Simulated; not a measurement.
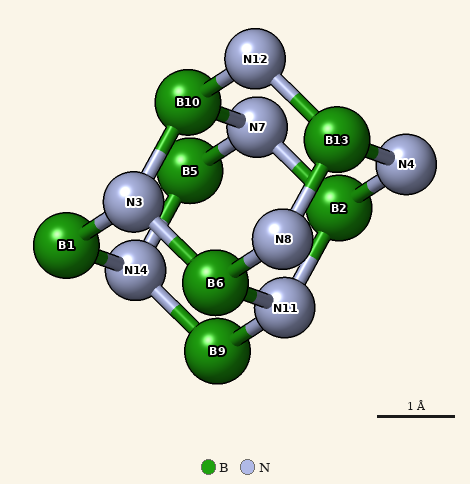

The input geometry (ball-and-stick view of the molecule without its box, seen at a tilt; atoms are numbered from 1 in the order of the input). An atom can appear more than once, as a periodic image. Bond lengths as drawn: B–N 1.56 Å.

# Run report: BN, geometry relaxation (part 1 of 4)

The run: geometry relaxation of BN (14 atoms in the cell). Method and program: DFT PBEsol, scalar-relativistic, plane waves, PAW, spin-polarised.

The structure derives from a Materials Project entry. It belongs to a series of runs on one base structure; here: cluster of 14 atoms cut as a sphere about point 0.11 0.19 0.47. Figures and captions count atoms from 1; the log counts them from 0 in places.

Log
```
Engine: dft, aarch64-unknown-linux-gnu
Pseudopotentials: kind: paw
Pseudopotential: B, paw, valence charge 3, recommended cutoff 420 eV (normal), B.paw
Pseudopotential: N, paw, valence charge 5, recommended cutoff 420 eV (normal), N.paw
Functional definition: PBEsol
  exchange = pbesol_x
  correlation = pbesol_c
Crystal: 14 atoms, lattice volume = 2351.440 Å³
Basis set: ecut = 420 eV, 45987 PW (Γ), exchange–correlation on 180×180×192 points (8 copies of the dense FFT grid, shifted against one another)
Bands: 45, of which v1, the nominal top of the filled ones, is band 28 counted from 1 (27 counted from 0)
Symmetry: 1 space group operations
Space group: P1 (ITA 1), of the structure as read, at distance tolerance 1.3e-4 Å
Magnetic group: BNS 1.1 (UNI 1), of the structure as read, at distance tolerance 1.3e-4 Å
k-points: 1
Non-local potential: B, projectors of the file, l = 0: 2, l = 1: 2, l = 2: 1
Non-local potential: N, projectors of the file, l = 0: 2, l = 1: 2, l = 2: 1
PAW form: soft (Blöchl's): semilocal exchange-correlation on the pseudo side does not see the compensation charge
PAW frozen core: B, regenerated for the run's functional, and the local potential with it (the file was generated under x = pbe(κ = 0.804, μ = 0.2195149727645171), c = pbe(β = 0.06672455060314922))
PAW frozen core: N, regenerated for the run's functional, and the local potential with it (the file was generated under x = pbe(κ = 0.804, μ = 0.2195149727645171), c = pbe(β = 0.06672455060314922))
PAW one-centre angular grid: B, 110 points (default); XC on 64 Gauss nodes
PAW one-centre angular grid: N, 110 points (default); XC on 64 Gauss nodes
Initial density: superposition of atomic densities (neutral atoms: chi_scale 0, normalization atom)
Starting moments: Σ|m| = 5.6 μB on 14 of 14 sites
Initial wavefunctions: pseudopotential atomic-orbital guess
Functional: x = pbesol(κ = 0.804, μ = 0.12345679012345678), c = pbesol(β = 0.046)
SCF iter   1: F=—  HF=-3718.915075 eV  |F-HF|=—  |Δ(HF+E_count)|=         —  Δρ=2.63e-2 (↑1.90e-2 ↓2.63e-2)  dr2=9.11e1  dr2_m=1.06e0  M=0.000 μB ∫|m|=0.228 μB  β_m=0.30  ethr=3.10e-3  ⟨swp⟩=11.0  Hψ=568  notcnv=0  defer=2
preconditioner: auto → Resta (q_TF=auto, 1.463 Å⁻¹)  ε∞=1.2  [insulator: Δε(μ)=1.350 eV  Ē_g=9.941 eV  σ=0.050 eV  W_gap=1.00  n_scr=122 (ndim 8)  ℏωp=5.0 eV  f_vac=0.852  D(μ)=0.00/eV (n_scr^D=0)  ε∞_Penn≈1.2  vacuum switching on, ρ_ref=7.2e-3 e/Å³]
spin=Collinear: Resta preconditioning applied to the charge; magnetization (m = ρ↑ − ρ↓) channel mixes plain (no charge-response kernel on spin).
SCF iter   2: F=—  HF=-3730.115426 eV  |F-HF|=—  |Δ(HF+E_count)|=    1.12e1  Δρ=3.26e-2 (↑3.26e-2 ↓3.04e-2)  dr2=3.45e2  dr2_m=5.40e-1  M=0.000 μB ∫|m|=0.176 μB  β_m=0.30  ethr=3.10e-3  ⟨swp⟩=4.0  Hψ=236  notcnv=0  defer=22
SCF iter   3: F=—  HF=-3708.217114 eV  |F-HF|=—  |Δ(HF+E_count)|=    2.19e1  Δρ=1.38e-2 (↑1.26e-2 ↓1.38e-2)  dr2=4.40e1  dr2_m=2.49e-1  M=0.000 μB ∫|m|=0.168 μB  β_m=0.30  ethr=3.10e-3  ⟨swp⟩=4.0  Hψ=246  notcnv=0  defer=16
SCF iter   4: F=—  HF=-3704.420239 eV  |F-HF|=—  |Δ(HF+E_count)|=    3.80e0  Δρ=6.24e-3 (↑6.24e-3 ↓6.00e-3)  dr2=1.73e0  dr2_m=1.24e-1  M=0.003 μB ∫|m|=0.183 μB  β_m=0.30  ethr=3.10e-3  ⟨swp⟩=3.0  Hψ=166  notcnv=0  defer=26
SCF iter   5: F=—  HF=-3704.095637 eV  |F-HF|=—  |Δ(HF+E_count)|=   3.25e-1  Δρ=4.01e-3 (↑4.01e-3 ↓3.83e-3)  dr2=5.40e-1  dr2_m=6.29e-2  M=0.001 μB ∫|m|=0.183 μB  β_m=0.30  ethr=3.09e-3  ⟨swp⟩=3.5  Hψ=167  notcnv=0  defer=20
SCF iter   6: F=—  HF=-3703.987166 eV  |F-HF|=—  |Δ(HF+E_count)|=   1.08e-1  Δρ=1.60e-3 (↑1.39e-3 ↓1.60e-3)  dr2=1.73e-1  dr2_m=2.86e-2  M=0.046 μB ∫|m|=0.176 μB  β_m=0.30  ethr=9.64e-4  ⟨swp⟩=2.0  Hψ=132  notcnv=0  defer=20
SCF iter   7: F=—  HF=-3704.013981 eV  |F-HF|=—  |Δ(HF+E_count)|=   2.68e-2  Δρ=2.07e-3 (↑2.07e-3 ↓1.89e-3)  dr2=5.31e-1  dr2_m=1.76e-2  M=0.005 μB ∫|m|=0.228 μB  β_m=0.30  ethr=3.09e-4  ⟨swp⟩=3.0  Hψ=158  notcnv=0  defer=14
Mixer restart at iter 7: flushing history
spin-set hold released at iteration 7 (site moments contracting): the magnetisation degrees of freedom join the quasi-Newton model from the next iteration; the mixer history was flushed
SCF iter   8: F=—  HF=-3704.255483 eV  |F-HF|=—  |Δ(HF+E_count)|=   2.42e-1  Δρ=4.81e-3 (↑4.79e-3 ↓4.81e-3)  dr2=4.21e0  dr2_m=8.17e-3  M=0.000 μB ∫|m|=0.207 μB  β_m=0.15  ethr=3.09e-4  ⟨swp⟩=3.0  Hψ=160  notcnv=0  defer=14  recentre
SCF iter   9: F=—  HF=-3703.984941 eV  |F-HF|=—  |Δ(HF+E_count)|=   2.71e-1  Δρ=9.47e-4 (↑9.47e-4 ↓9.47e-4)  dr2=5.67e-2  dr2_m=1.15e-2  M=0.001 μB ∫|m|=0.239 μB  β_m=0.19  ethr=3.09e-4  ⟨swp⟩=3.0  Hψ=186  notcnv=0  defer=14
SCF iter  10: F=—  HF=-3703.986482 eV  |F-HF|=—  |Δ(HF+E_count)|=   1.54e-3  Δρ=7.93e-4 (↑7.93e-4 ↓7.61e-4)  dr2=3.88e-2  dr2_m=7.75e-3  M=0.000 μB ∫|m|=0.268 μB  β_m=0.17  ethr=1.01e-4  ⟨swp⟩=1.0  Hψ=76  notcnv=0  defer=14
SCF iter  11: F=—  HF=-3703.987169 eV  |F-HF|=—  |Δ(HF+E_count)|=   6.88e-4  Δρ=5.00e-4 (↑5.00e-4 ↓4.23e-4)  dr2=1.19e-3  dr2_m=4.40e-3  M=-0.000 μB ∫|m|=0.315 μB  β_m=0.08  ethr=6.94e-5  ⟨swp⟩=1.0  Hψ=76  notcnv=0  defer=14
SCF iter  12: F=—  HF=-3703.989346 eV  |F-HF|=—  |Δ(HF+E_count)|=   2.18e-3  Δρ=4.10e-4 (↑4.10e-4 ↓3.47e-4)  dr2=8.22e-4  dr2_m=2.98e-3  M=-0.000 μB ∫|m|=0.366 μB  β_m=0.23  ethr=2.13e-6  ⟨swp⟩=3.0  Hψ=132  notcnv=0  defer=14
SCF iter  13: F=—  HF=-3703.992999 eV  |F-HF|=—  |Δ(HF+E_count)|=   3.65e-3  Δρ=3.82e-4 (↑3.43e-4 ↓3.82e-4)  dr2=1.36e-3  dr2_m=2.67e-3  M=-0.001 μB ∫|m|=0.490 μB  β_m=0.41  ethr=1.47e-6  ⟨swp⟩=2.5  Hψ=131  notcnv=0  defer=14
SCF iter  14: F=—  HF=-3703.998564 eV  |F-HF|=—  |Δ(HF+E_count)|=   5.57e-3  Δρ=5.98e-4 (↑5.98e-4 ↓3.92e-4)  dr2=3.75e-3  dr2_m=5.12e-3  M=-0.002 μB ∫|m|=0.684 μB  β_m=0.70  ethr=1.47e-6  ⟨swp⟩=2.0  Hψ=124  notcnv=0  defer=14
SCF iter  15: F=—  HF=-3704.008525 eV  |F-HF|=—  |Δ(HF+E_count)|=   9.96e-3  Δρ=7.27e-4 (↑7.27e-4 ↓5.88e-4)  dr2=8.40e-3  dr2_m=8.32e-3  M=-0.004 μB ∫|m|=0.922 μB  β_m=0.85  ethr=1.47e-6  ⟨swp⟩=2.5  Hψ=134  notcnv=0  defer=14
SCF iter  16: F=—  HF=-3704.016541 eV  |F-HF|=—  |Δ(HF+E_count)|=   8.02e-3  Δρ=1.07e-3 (↑1.07e-3 ↓4.72e-4)  dr2=2.38e-2  dr2_m=1.20e-2  M=-0.005 μB ∫|m|=1.089 μB  β_m=0.23  ethr=1.47e-6  ⟨swp⟩=2.0  Hψ=139  notcnv=0  defer=14
SCF iter  17: F=—  HF=-3704.025676 eV  |F-HF|=—  |Δ(HF+E_count)|=   9.14e-3  Δρ=9.23e-4 (↑9.23e-4 ↓5.98e-4)  dr2=9.46e-3  dr2_m=1.17e-2  M=-0.009 μB ∫|m|=1.236 μB  β_m=0.96  ethr=1.47e-6  ⟨swp⟩=2.5  Hψ=149  notcnv=0  defer=14
SCF iter  18: F=—  HF=-3704.009568 eV  |F-HF|=—  |Δ(HF+E_count)|=   1.61e-2  Δρ=9.21e-4 (↑9.21e-4 ↓4.89e-4)  dr2=2.05e-2  dr2_m=9.48e-3  M=-0.005 μB ∫|m|=0.942 μB  β_m=0.98  ethr=1.47e-6  ⟨swp⟩=3.0  Hψ=153  notcnv=0  defer=14
SCF iter  19: F=—  HF=-3704.012407 eV  |F-HF|=—  |Δ(HF+E_count)|=   2.84e-3  Δρ=1.02e-3 (↑1.02e-3 ↓5.37e-4)  dr2=2.41e-2  dr2_m=1.10e-2  M=-0.005 μB ∫|m|=1.008 μB  β_m=0.99  ethr=1.47e-6  ⟨swp⟩=2.0  Hψ=142  notcnv=0  defer=14
SCF iter  20: F=—  HF=-3704.016522 eV  |F-HF|=—  |Δ(HF+E_count)|=   4.11e-3  Δρ=1.13e-3 (↑1.13e-3 ↓4.99e-4)  dr2=3.31e-2  dr2_m=1.27e-2  M=-0.006 μB ∫|m|=1.090 μB  β_m=0.11  ethr=1.47e-6  ⟨swp⟩=2.0  Hψ=122  notcnv=0  defer=14
SCF iter  21: F=—  HF=-3704.018175 eV  |F-HF|=—  |Δ(HF+E_count)|=   1.65e-3  Δρ=8.16e-4 (↑8.16e-4 ↓6.14e-4)  dr2=4.57e-3  dr2_m=1.06e-2  M=-0.008 μB ∫|m|=1.122 μB  β_m=0.18  ethr=1.47e-6  ⟨swp⟩=2.5  Hψ=131  notcnv=0  defer=14
SCF iter  22: F=—  HF=-3704.009235 eV  |F-HF|=—  |Δ(HF+E_count)|=   8.94e-3  Δρ=6.12e-4 (↑5.59e-4 ↓6.12e-4)  dr2=2.50e-3  dr2_m=7.13e-3  M=-0.005 μB ∫|m|=0.927 μB  β_m=0.59  ethr=1.47e-6  ⟨swp⟩=2.0  Hψ=130  notcnv=0  defer=14
SCF iter  23: F=—  HF=-3704.036860 eV  |F-HF|=—  |Δ(HF+E_count)|=   2.76e-2  Δρ=1.18e-3 (↑1.18e-3 ↓6.01e-4)  dr2=2.35e-2  dr2_m=1.61e-2  M=-0.012 μB ∫|m|=1.435 μB  β_m=0.79  ethr=1.47e-6  ⟨swp⟩=3.0  Hψ=177  notcnv=0  defer=14  recentre
SCF iter  24: F=—  HF=-3704.021333 eV  |F-HF|=—  |Δ(HF+E_count)|=   1.55e-2  Δρ=1.23e-3 (↑1.23e-3 ↓4.54e-4)  dr2=3.88e-2  dr2_m=1.43e-2  M=-0.004 μB ∫|m|=1.169 μB  β_m=0.90  ethr=1.47e-6  ⟨swp⟩=3.0  Hψ=142  notcnv=0  defer=14
SCF iter  25: F=—  HF=-3704.029066 eV  |F-HF|=—  |Δ(HF+E_count)|=   7.73e-3  Δρ=1.56e-3 (↑1.56e-3 ↓4.12e-4)  dr2=1.00e-1  dr2_m=1.81e-2  M=-0.003 μB ∫|m|=1.246 μB  β_m=0.59  ethr=1.47e-6  ⟨swp⟩=2.0  Hψ=125  notcnv=0  defer=14
SCF iter  26: F=—  HF=-3704.046322 eV  |F-HF|=—  |Δ(HF+E_count)|=   1.73e-2  Δρ=1.65e-3 (↑1.65e-3 ↓4.97e-4)  dr2=1.36e-1  dr2_m=1.99e-2  M=-0.006 μB ∫|m|=1.485 μB  β_m=0.22  ethr=1.47e-6  ⟨swp⟩=3.0  Hψ=149  notcnv=0  defer=14
SCF iter  27: F=—  HF=-3704.054635 eV  |F-HF|=—  |Δ(HF+E_count)|=   8.31e-3  Δρ=1.18e-3 (↑1.18e-3 ↓6.89e-4)  dr2=2.01e-2  dr2_m=1.71e-2  M=-0.027 μB ∫|m|=1.687 μB  β_m=0.99  ethr=1.47e-6  ⟨swp⟩=3.5  Hψ=190  notcnv=0  defer=14
SCF iter  28: F=—  HF=-3704.111014 eV  |F-HF|=—  |Δ(HF+E_count)|=   5.64e-2  Δρ=1.89e-3 (↑1.89e-3 ↓1.02e-3)  dr2=3.16e-1  dr2_m=1.90e-2  M=-0.033 μB ∫|m|=2.131 μB  β_m=0.96  ethr=1.47e-6  ⟨swp⟩=3.0  Hψ=197  notcnv=0  defer=14  recentre
SCF iter  29: F=—  HF=-3704.069484 eV  |F-HF|=—  |Δ(HF+E_count)|=   4.15e-2  Δρ=1.54e-3 (↑1.54e-3 ↓7.55e-4)  dr2=7.29e-2  dr2_m=2.25e-2  M=-0.018 μB ∫|m|=1.864 μB  β_m=0.25  ethr=1.47e-6  ⟨swp⟩=3.0  Hψ=183  notcnv=0  defer=14
SCF iter  30: F=—  HF=-3704.083675 eV  |F-HF|=—  |Δ(HF+E_count)|=   1.42e-2  Δρ=1.18e-3 (↑1.18e-3 ↓7.24e-4)  dr2=1.73e-2  dr2_m=1.82e-2  M=-0.083 μB ∫|m|=2.065 μB  β_m=0.99  ethr=1.47e-6  ⟨swp⟩=3.5  Hψ=194  notcnv=0  defer=14
SCF iter  31: F=—  HF=-3704.049353 eV  |F-HF|=—  |Δ(HF+E_count)|=   3.43e-2  Δρ=1.62e-3 (↑1.62e-3 ↓6.15e-4)  dr2=8.73e-2  dr2_m=2.15e-2  M=-0.012 μB ∫|m|=1.576 μB  β_m=0.43  ethr=1.47e-6  ⟨swp⟩=3.0  Hψ=188  notcnv=0  defer=14  recentre
SCF iter  32: F=—  HF=-3704.122075 eV  |F-HF|=—  |Δ(HF+E_count)|=   7.27e-2  Δρ=1.20e-3 (↑1.11e-3 ↓1.20e-3)  dr2=1.04e-1  dr2_m=1.72e-2  M=-0.196 μB ∫|m|=2.397 μB  β_m=0.19  ethr=1.47e-6  ⟨swp⟩=4.0  Hψ=226  notcnv=0  defer=14
SCF iter  33: F=—  HF=-3704.149563 eV  |F-HF|=—  |Δ(HF+E_count)|=   2.75e-2  Δρ=9.38e-4 (↑9.07e-4 ↓9.38e-4)  dr2=2.70e-2  dr2_m=1.47e-2  M=-0.229 μB ∫|m|=2.729 μB  β_m=0.44  ethr=1.47e-6  ⟨swp⟩=3.0  Hψ=181  notcnv=0  defer=20
SCF iter  34: F=—  HF=-3704.195024 eV  |F-HF|=—  |Δ(HF+E_count)|=   4.55e-2  Δρ=1.06e-3 (↑7.98e-4 ↓1.06e-3)  dr2=7.49e-2  dr2_m=1.00e-2  M=-0.370 μB ∫|m|=3.126 μB  β_m=0.05  ethr=1.47e-6  ⟨swp⟩=3.0  Hψ=182  notcnv=0  defer=20
SCF iter  35: F=—  HF=-3704.204960 eV  |F-HF|=—  |Δ(HF+E_count)|=   9.94e-3  Δρ=7.76e-4 (↑5.58e-4 ↓7.76e-4)  dr2=1.82e-2  dr2_m=7.76e-3  M=-0.377 μB ∫|m|=3.310 μB  β_m=0.35  ethr=1.47e-6  ⟨swp⟩=3.0  Hψ=190  notcnv=0  defer=15
SCF iter  36: F=—  HF=-3704.223054 eV  |F-HF|=—  |Δ(HF+E_count)|=   1.81e-2  Δρ=5.75e-4 (↑5.75e-4 ↓5.74e-4)  dr2=3.17e-2  dr2_m=3.49e-3  M=-0.301 μB ∫|m|=3.531 μB  β_m=0.31  ethr=1.47e-6  ⟨swp⟩=3.0  Hψ=204  notcnv=0  defer=15
SCF iter  37: F=—  HF=-3704.213802 eV  |F-HF|=—  |Δ(HF+E_count)|=   9.25e-3  Δρ=5.71e-4 (↑4.12e-4 ↓5.71e-4)  dr2=9.03e-3  dr2_m=4.07e-3  M=-0.336 μB ∫|m|=3.411 μB  β_m=0.34  ethr=1.47e-6  ⟨swp⟩=3.0  Hψ=173  notcnv=0  defer=15
SCF iter  38: F=—  HF=-3704.225995 eV  |F-HF|=—  |Δ(HF+E_count)|=   1.22e-2  Δρ=5.00e-4 (↑4.23e-4 ↓5.00e-4)  dr2=1.86e-2  dr2_m=2.55e-3  M=-0.392 μB ∫|m|=3.617 μB  ethr=1.47e-6  ⟨swp⟩=22.5  Hψ=845  notcnv=0
Mixer restart at iter 38: flushing history
iteration 38: the SCF's residuals had fallen too slowly under its mixing. It goes on by minimising its free energy, and can end on another state than longer mixing would; under `scf.algorithm: density_mixing` no SCF does so, but by `scf.convergence.dm_fallback`
SCF iter  39: F=—  HF=-3704.347387 eV  |F-HF|=—  |Δ(HF+E_count)|=   1.21e-1  Δρ=8.95e-4 (↑8.34e-4 ↓8.95e-4)  dr2=3.35e-2  dr2_m=1.27e-2  M=-0.413 μB ∫|m|=4.842 μB  ethr=1.47e-6  ⟨swp⟩=16.0  Hψ=920  notcnv=0
SCF iter  40: F=—  HF=-3704.372548 eV  |F-HF|=—  |Δ(HF+E_count)|=   2.52e-2  Δρ=3.06e-4 (↑2.89e-4 ↓3.06e-4)  dr2=1.04e-2  dr2_m=5.95e-4  M=-0.580 μB ∫|m|=5.247 μB  ethr=1.47e-6  ⟨swp⟩=12.0  Hψ=700  notcnv=0
SCF iter  41: F=—  HF=-3704.371739 eV  |F-HF|=—  |Δ(HF+E_count)|=   8.09e-4  Δρ=1.24e-4 (↑5.53e-5 ↓1.24e-4)  dr2=1.79e-3  dr2_m=4.99e-5  M=-0.507 μB ∫|m|=5.260 μB  ethr=1.47e-6  ⟨swp⟩=8.0  Hψ=542  notcnv=0
SCF iter  42: F=—  HF=-3704.371571 eV  |F-HF|=—  |Δ(HF+E_count)|=   1.68e-4  Δρ=2.01e-5 (↑2.00e-5 ↓2.01e-5)  dr2=4.63e-5  dr2_m=3.84e-6  M=-0.514 μB ∫|m|=5.246 μB  ethr=1.47e-6  ⟨swp⟩=8.0  Hψ=457  notcnv=0
SCF iter  43: F=-3704.371565 eV  HF=-3704.371566 eV  |F-HF|=1.39e-6  |Δ(HF+E_count)|=   4.22e-6  Δρ=3.22e-6 (↑3.22e-6 ↓3.12e-6)  dr2=1.61e-6  dr2_m=7.89e-8  M=-0.507 μB ∫|m|=5.250 μB  ethr=4.02e-8  ⟨swp⟩=13.0  Hψ=684  notcnv=0
SCF iter  44: F=-3704.371565 eV  HF=-3704.371566 eV  |F-HF|=1.39e-6  |Δ(HF+E_count)|=  3.91e-11  Δρ=3.22e-6 (↑3.22e-6 ↓3.12e-6)  dr2=1.61e-6  dr2_m=7.89e-8  M=-0.507 μB ∫|m|=5.250 μB  ethr=2.88e-9  ⟨swp⟩=8.0  Hψ=596  notcnv=0
WARN: the starting moments were not kept: 5 of 14 ended reversed and 6 kept their direction, counting a site from 0.1 of the cell's largest site moment. The largest reversed, site 3 (counted from 0, in the order of the report's site_moments_mub), started with +0.4 μB and closes at -3.7e-1 μB in its sphere. The net magnetisation is 5.0e-1 μB in size, at most 0.1 of the 5.6 μB that the starting moments add up to as vectors. The SCF closed on another magnetic arrangement than the starting moments describe; that does not show which of the two is lower. To try another start: change the starting moments (crystal.atoms[].spin, magnetization.per_species, magnetization.initial_magnetization, or on a non-collinear deck that types none of these the spinor_matrix: blocks that start its atoms; where the total moment is fixed, keep their sum and leave initial_magnetization as it is; typed ones take the place of any that the run laid by itself, positive ones on a crystal's lanthanoids without a Hubbard term where scf.initial_density.shell_occupations: [] is typed); see also scf.mixing.spin_hold.
SCF 1 converged in 44 iterations: F = -3704.371565 eV  dr2 = 1.61e-6
  greatest PAW one-centre occupation: 0.812 electrons in one spin orbital (limit 2), on the N atom at site 7 (counted from 0), in its partial waves of l = 0
relax step   1: F+E_penalty+E_count = -3704.37156502 eV  Δ(F+E_penalty+E_count) = +0.000e0 eV  max|allowed force component| = 4.677e0 eV/Å  Δτ_max = 0.0000 Å  (44 SCF iters, dr2 threshold 2.25e-5 eV, accepted)
Initial density: handed on by an earlier stage of this run
Starting moments: Σ|m| = 5.6 μB on 14 of 14 sites; this step starts from the density that it was given
Initial wavefunctions: those handed on with the density
```

Timing: the PBEsol relaxation behind this (14 atoms in its input) took 8.5 min of wall time on 4 threads of Arm Neoverse V1, with a peak memory of 1.7 GiB. Command: `dft run input.yaml --threads 4 --pin off --max-ram 11264MiB --backend cpu --events-out ev --progress --plain --runs-dir out`. The host was shared, so the time is rough. The program was a development build.
